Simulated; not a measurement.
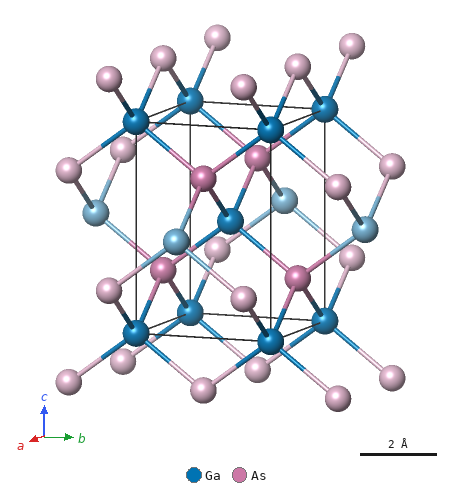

Ball-and-stick representation of a periodic structure, projected slightly off an axis. The conventional unit cell is outlined; an atom on or near a face, edge or corner is repeated at each equivalent position. The bonded neighbours beyond the faces are included, in fainter colours.

GaAs, space group I-4m2 (No. 119), a = 3.838 Å, b = 3.838 Å, c = 5.666 Å, α = 90.00°, β = 90.00°, γ = 90.00°. The initial geometry was a structure based on an entry of the Crystallography Open Database. The cell was then strained or its atoms displaced on purpose. It was run through an electronic-structure code as a DFT input.

This one geometry was computed with an electronic-structure code (DFT, plane waves, PAW) at three levels of theory: r2SCAN, PBE and HSE06. It was relaxed with r2SCAN and then strained.

Which level gives the highest pressure at this volume, and what does that say about its equilibrium volume?

Answer. Highest: PBE (10.4 GPa), which points to the largest equilibrium volume. Lowest, with the smallest volume: r2SCAN (7.6 GPa). Levels within 0.5 GPa of each other can't be told apart.

How does the band gap change with the level of theory?

Answer. PBE: a gap of 1.02 eV, direct; r2SCAN: a gap of 1.41 eV, indirect; HSE06: a gap of 1.70 eV, indirect.

Collect the results in a table.

Answer.
| level | cutoff (eV) | k-mesh of the run's cell | gap (eV) | pressure (GPa) |
| --- | --- | --- | --- | --- |
| r2SCAN | 500 | 8×8×8 | 1.41 | 7.6 |
| PBE | 420 | 8×8×8 | 1.02 | 10.4 |
| HSE06 | 420 | 6×6×6 | 1.70 | 8.5 |

Gaps are taken on the k-mesh, the band path or extra points of each run.

Wall-clock times with 2 atoms in the input: PBE single point, 1.1 s; r2SCAN single point, 2.4 s; HSE06 single point, 31 s. They ran on 4 threads of Intel Xeon Platinum 8488C (Sapphire Rapids). Launch command: `dft run input.yaml --threads 4 --pin off --max-ram 5529MiB --backend cpu --events-out ev --progress --plain --runs-dir out`. The times give a sense of scale, and aren't a controlled comparison. The hosts were shared, and the program was a development build.
